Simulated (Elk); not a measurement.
Run report: LuH$_{2}$, single-point calculation (part 2 of 2)

Continued. System: LuH$_{2}$ (3 atoms in the cell). Method: DFT, PBEsol, all-electron APW+lo, non-relativistic limit (speed of light scaled up) (Elk 11.2.3 (patched build)); R·Gmax 7.5, 11×11×11 k-mesh. The structure derives from an entry of the Crystallography Open Database. It belongs to a series of runs on one base structure; here: speed of light scaled by 100.

Geometry of the input (Å; fractional positions):
```
0.0000  2.5165  2.5165
2.5165  0.0000  2.5165
2.5165  2.5165  0.0000
Lu 0.0000  0.0000  0.0000
H  0.2500  0.2500  0.2500
H  0.7500  0.7500  0.7500
```

INFO.OUT, continued
```
Moments :
 interstitial                :   0.4572709554E-28  0.1812250289E-27  0.4684814767E-28
 muffin-tins
  species : 1 (Lu)
   atom 1                    :  -0.8982853012E-26 -0.1644384853E-25  0.8145833012E-26
  species : 2 (H)
   atom 1                    :   0.2329500589E-23 -0.9708042769E-24  0.4826409886E-24
   atom 2                    :   0.2329500589E-23 -0.9708042769E-24  0.4826409886E-24
 total in muffin-tins        :   0.4650018324E-23 -0.1958052402E-23  0.9734278101E-24
 total moment                :   0.4650064051E-23 -0.1957871177E-23  0.9734746583E-24

RMS change in Kohn-Sham potential (target) :    92.28466660     (  0.1000000000E-05)
Absolute change in total energy (target)   :    1.986044151     (  0.1000000000E-04)

[... loops left out ...]

┌──────────────────┐
│ Loop number : 19 │
└──────────────────┘

Energies :
 Fermi                       :     0.28645935909870
 sum of occupied eigenvalues :     -8331.0112991058
 electron kinetic            :      13849.187084629
 core electron kinetic       :      13344.384469766
 Coulomb                     :     -27418.937967851
 Coulomb potential           :     -21806.614220580
 nuclear-nuclear             :     -1227.6001404145
 electron-nuclear            :     -30593.613890613
 Hartree                     :      4402.2760631767
 Madelung                    :     -16515.630857561
 xc potential                :     -373.58416315474
 xc effective B-field        :    -0.39260549854431E-15
 external B-field            :      0.0000000000000
 exchange                    :     -278.61839012036
 correlation                 :     -4.8542526236352
 electron entropic           :    -0.28823130966962E-03
 total energy                :     -13853.223814197
 (external B-field energy excluded from total)

Charges :
 core                        :    46.00000000
 valence                     :    27.00000000
 interstitial                :    2.555626923
 muffin-tins (core leakage)
  species : 1 (Lu)
   atom 1                    :    68.95446923     (  0.1703573098E-05)
  species : 2 (H)
   atom 1                    :   0.7449519232     (   0.000000000    )
   atom 2                    :   0.7449519232     (   0.000000000    )
 total in muffin-tins        :    70.44437308
 total calculated charge     :    73.00006277
 total charge                :    73.00000000
 error                       :   0.6276547853E-04

Moments :
 interstitial                :  -0.5843866055E-26  0.2916341531E-25  0.2244555882E-26
 muffin-tins
  species : 1 (Lu)
   atom 1                    :  -0.6605951219E-26 -0.9596454030E-26 -0.8716982259E-26
  species : 2 (H)
   atom 1                    :  -0.2745632308E-24  0.1668149627E-24 -0.1574662244E-24
   atom 2                    :  -0.2745632308E-24  0.1668149627E-24 -0.1574662244E-24
 total in muffin-tins        :  -0.5557324128E-24  0.3240334713E-24 -0.3236494311E-24
 total moment                :  -0.5615762788E-24  0.3531968866E-24 -0.3214048752E-24

RMS change in Kohn-Sham potential (target) :   0.9152168149E-06 (  0.1000000000E-05)
Absolute change in total energy (target)   :   0.3577524694E-05 (  0.1000000000E-04)

Convergence targets achieved

┌──────────────────┐
│ Loop number : 20 │
└──────────────────┘

Energies :
 Fermi                       :     0.28645935195453
 sum of occupied eigenvalues :     -8331.0112997677
 electron kinetic            :      13849.187084131
 core electron kinetic       :      13344.384469511
 Coulomb                     :     -27418.937968094
 Coulomb potential           :     -21806.614220864
 nuclear-nuclear             :     -1227.6001404145
 electron-nuclear            :     -30593.613890822
 Hartree                     :      4402.2760631422
 Madelung                    :     -16515.630857663
 xc potential                :     -373.58416303507
 xc effective B-field        :    -0.39260549835778E-15
 external B-field            :      0.0000000000000
 exchange                    :     -278.61839012082
 correlation                 :     -4.8542526236909
 electron entropic           :    -0.28823130961024E-03
 total energy                :     -13853.223814939
 (external B-field energy excluded from total)

Charges :
 core                        :    46.00000000
 valence                     :    27.00000000
 interstitial                :    2.555626927
 muffin-tins (core leakage)
  species : 1 (Lu)
   atom 1                    :    68.95446923     (  0.1703573545E-05)
  species : 2 (H)
   atom 1                    :   0.7449519222     (   0.000000000    )
   atom 2                    :   0.7449519222     (   0.000000000    )
 total in muffin-tins        :    70.44437307
 total calculated charge     :    73.00006277
 total charge                :    73.00000000
 error                       :   0.6276548275E-04

Moments :
 interstitial                :   0.7350601121E-26  0.3202497227E-25  0.1395322301E-25
 muffin-tins
  species : 1 (Lu)
   atom 1                    :  -0.4798107236E-26  0.1839790835E-26 -0.5220266433E-26
  species : 2 (H)
   atom 1                    :   0.1282015254E-24  0.1202480002E-23 -0.1135364328E-24
   atom 2                    :   0.1282015254E-24  0.1202480002E-23 -0.1135364328E-24
 total in muffin-tins        :   0.2516049435E-24  0.2406799794E-23 -0.2322931320E-24
 total moment                :   0.2589555447E-24  0.2438824767E-23 -0.2183399090E-24

┌──────────────────────────────┐
│ Self-consistent loop stopped │
└──────────────────────────────┘

Wrote STATE.OUT
```

File EFG.OUT
```
(electric field gradient tensor is in Cartesian coordinates)


Species :    1 (Lu), atom :    1

 EFG tensor :
 -0.3103274534E-16 -0.1299786767E-15 -0.1517876173E-15
 -0.1299786767E-15 -0.1995121508E-16 -0.2589421664E-16
 -0.1517876173E-15 -0.2589421664E-16  0.5098396041E-16
 trace :   0.4129193801E-30
 eigenvalues :
 -0.2208883143E-15  0.3304302450E-16  0.1878452898E-15


Species :    2 (H), atom :    1

 EFG tensor :
 -0.1413139424E-17  0.2071852835E-15  0.1037489623E-15
  0.2071852835E-15 -0.6793519279E-16 -0.1320055034E-15
  0.1037489623E-15 -0.1320055034E-15  0.6934833222E-16
 trace :  -0.1972152263E-30
 eigenvalues :
 -0.3173178855E-15  0.1410450053E-15  0.1762728802E-15


Species :    2 (H), atom :    2

 EFG tensor :
  0.2491136973E-16  0.1835684236E-15  0.9742049910E-16
  0.1835684236E-15 -0.9675476566E-16 -0.1460837476E-15
  0.9742049910E-16 -0.1460837476E-15  0.7184339593E-16
 trace :  -0.3204747427E-30
 eigenvalues :
 -0.3099651953E-15  0.1485380923E-15  0.1614271031E-15
```

File LINENGY.OUT
```
Species : 1 (Lu), atom : 1
 APW functions :
  l = 0, energy derivative = 0 :   0.1500000000
  l = 1, energy derivative = 0 :   0.1500000000
  l = 2, energy derivative = 0 :   0.1500000000
  l = 3, energy derivative = 0 :   0.1500000000
  l = 4, energy derivative = 0 :   0.1500000000
  l = 5, energy derivative = 0 :   0.1500000000
  l = 6, energy derivative = 0 :   0.1500000000
  l = 7, energy derivative = 0 :   0.1500000000
  l = 8, energy derivative = 0 :   0.1500000000
 local-orbital functions :
  l.o. = 1, l = 0, energy derivative = 0 :   0.1500000000
  l.o. = 1, l = 0, energy derivative = 1 :   0.1500000000
  l.o. = 2, l = 1, energy derivative = 0 :   0.1500000000
  l.o. = 2, l = 1, energy derivative = 1 :   0.1500000000
  l.o. = 3, l = 2, energy derivative = 0 :   0.1500000000
  l.o. = 3, l = 2, energy derivative = 1 :   0.1500000000
  l.o. = 4, l = 3, energy derivative = 0 :   0.1500000000
  l.o. = 4, l = 3, energy derivative = 1 :   0.1500000000
  l.o. = 5, l = 3, energy derivative = 0 :   0.1500000000
  l.o. = 5, l = 3, energy derivative = 0 :  -0.5291177068E-01
  l.o. = 6, l = 0, energy derivative = 0 :   0.1500000000
  l.o. = 6, l = 0, energy derivative = 0 :   -1.359856519
  l.o. = 7, l = 1, energy derivative = 0 :   0.1500000000
  l.o. = 7, l = 1, energy derivative = 0 :  -0.5911504985
  l.o. = 8, l = 3, energy derivative = 0 :   0.1500000000
  l.o. = 8, l = 3, energy derivative = 1 :   0.1500000000
  l.o. = 8, l = 3, energy derivative = 2 :   0.1500000000

Species : 2 (H), atom : 1
 APW functions :
  l = 0, energy derivative = 0 :   0.1500000000
  l = 1, energy derivative = 0 :   0.1500000000
  l = 2, energy derivative = 0 :   0.1500000000
  l = 3, energy derivative = 0 :   0.1500000000
  l = 4, energy derivative = 0 :   0.1500000000
  l = 5, energy derivative = 0 :   0.1500000000
  l = 6, energy derivative = 0 :   0.1500000000
  l = 7, energy derivative = 0 :   0.1500000000
  l = 8, energy derivative = 0 :   0.1500000000
 local-orbital functions :
  l.o. = 1, l = 0, energy derivative = 0 :   0.1500000000
  l.o. = 1, l = 0, energy derivative = 1 :   0.1500000000
  l.o. = 2, l = 1, energy derivative = 0 :   0.1500000000
  l.o. = 2, l = 1, energy derivative = 1 :   0.1500000000
  l.o. = 3, l = 0, energy derivative = 0 :   0.1500000000
  l.o. = 3, l = 0, energy derivative = 1 :   0.1500000000
  l.o. = 3, l = 0, energy derivative = 2 :   0.1500000000
  l.o. = 4, l = 1, energy derivative = 0 :   0.1500000000
  l.o. = 4, l = 1, energy derivative = 1 :   0.1500000000
  l.o. = 4, l = 1, energy derivative = 2 :   0.1500000000

Species : 2 (H), atom : 2
 APW functions :
  l = 0, energy derivative = 0 :   0.1500000000
  l = 1, energy derivative = 0 :   0.1500000000
  l = 2, energy derivative = 0 :   0.1500000000
  l = 3, energy derivative = 0 :   0.1500000000
  l = 4, energy derivative = 0 :   0.1500000000
  l = 5, energy derivative = 0 :   0.1500000000
  l = 6, energy derivative = 0 :   0.1500000000
  l = 7, energy derivative = 0 :   0.1500000000
  l = 8, energy derivative = 0 :   0.1500000000
 local-orbital functions :
  l.o. = 1, l = 0, energy derivative = 0 :   0.1500000000
  l.o. = 1, l = 0, energy derivative = 1 :   0.1500000000
  l.o. = 2, l = 1, energy derivative = 0 :   0.1500000000
  l.o. = 2, l = 1, energy derivative = 1 :   0.1500000000
  l.o. = 3, l = 0, energy derivative = 0 :   0.1500000000
  l.o. = 3, l = 0, energy derivative = 1 :   0.1500000000
  l.o. = 3, l = 0, energy derivative = 2 :   0.1500000000
  l.o. = 4, l = 1, energy derivative = 0 :   0.1500000000
  l.o. = 4, l = 1, energy derivative = 1 :   0.1500000000
  l.o. = 4, l = 1, energy derivative = 2 :   0.1500000000
```

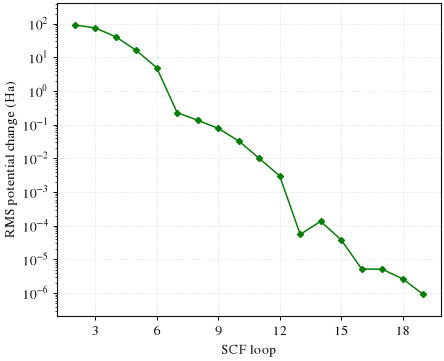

Convergence of the self-consistent field: RMS potential change against the SCF loop. The residual comes down, with one marked jump up, by a factor of about 2.5, at step 14.

Cost: the Elk run behind this (3 atoms in its input) needed 2.8 min on one thread of Arm Neoverse V1. Command: `OMP_NUM_THREADS=1 elk`. The host was shared with other jobs, which can slow a run.
